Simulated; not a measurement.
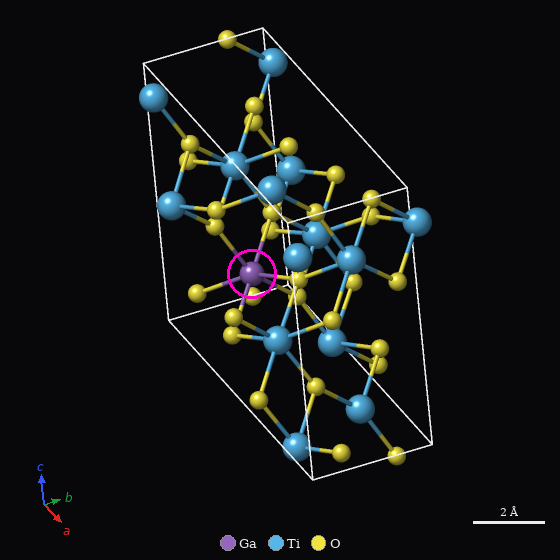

The image is a ball-and-stick drawing of a crystal, viewed slightly off an axis. One supercell is framed, with atoms on its boundary repeated. The host is TiO$_{2}$, in a cell of 30 sites, and the cell is neutral. A ring marks the defect's site.

Q: What imperfection does the supercell contain?

A: Gallium on a titanium site (a substitutional impurity). It is bonded to six O at about 2.0 Å. Not all metal-metal contacts are counted.

The calculation used an electronic-structure code, DFT PBE, scalar-relativistic, plane waves, PAW, with a cutoff energy of 420 eV, 2×2×2 k-mesh, Gaussian smearing of 0.02 eV, collinear spins.

Q: Is a magnetic moment found?

A: Yes, 1.0 μB in the cell.

The atoms were relaxed in the host's cell with DFT PBE, scalar-relativistic, plane waves, PAW.

The PBE relaxation behind this (30 atoms in its input) took 1.7 min of wall time on 8 threads of Arm Neoverse V1, with a peak memory of 1.8 GiB. The machine was shared with other jobs. The program was a development build.
